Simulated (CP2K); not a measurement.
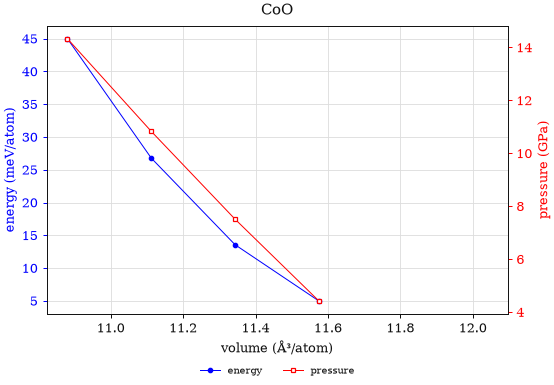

The figure shows the energy and pressure against volume for CoO, space group P6_3mc (No. 186).

Structure:
```yaml
crystal:
  lattice:
    - [3.19765, 0.00000, 0.00000]
    - [-1.59882, 2.76924, 0.00000]
    - [0.00000, 0.00000, 5.22871]
  atoms:
    - { symbol: Co, position: [0.33333, 0.66667, 0.50336] }
    - { symbol: Co, position: [0.00000, 0.00000, 0.00347] }
    - { symbol: O, position: [0.33333, 0.66667, 0.87156] }
    - { symbol: O, position: [0.00000, 0.00000, 0.37161] }
```

Computed with CP2K 2026.2: DFT in Gaussian orbitals with a plane-wave density, collinear spins; energies at scaled volumes of the given cell, shape and fractions fixed, counted from the fit's minimum, third-order Birch-Murnaghan fit. Level: PBE, collinear spin.

| setting | value |
| --- | --- |
| k mesh | 10×10×5 |
| occupations | Fermi–Dirac |
| smearing width | 0.05 eV |
| potentials | GTH PBE with UZH TZVP basis |
| density cutoff | 11560 eV |
| program settings | ngrids 5, basis sets Co TZVP-MOLOPT-PBE-GTH-q17, basis sets O TZVP-MOLOPT-PBE-GTH-q6, cutoff ry 850 Ry, rel cutoff ry 60 Ry |

The points at volume 11.81 Å³/atom and 12.04 Å³/atom are left out of the plot. What values does the calculation give there?

| volume (Å³/atom) | energy (meV/atom) | pressure (GPa) |
| --- | --- | --- |
| 11.81 | 0.68 | 1.57 |
| 12.04 | 0.31 | −1.01 |

Limits of the calculation: the atomic fractions, and in a volume scan the shape, are frozen while scaling, which makes layered, chain and framework solids too stiff.

Timing: the PBE equation of state behind this (4 atoms in its input) took 33 min on one thread of Intel Xeon Platinum 8488C (Sapphire Rapids). The host was shared with other jobs, which can slow a run.
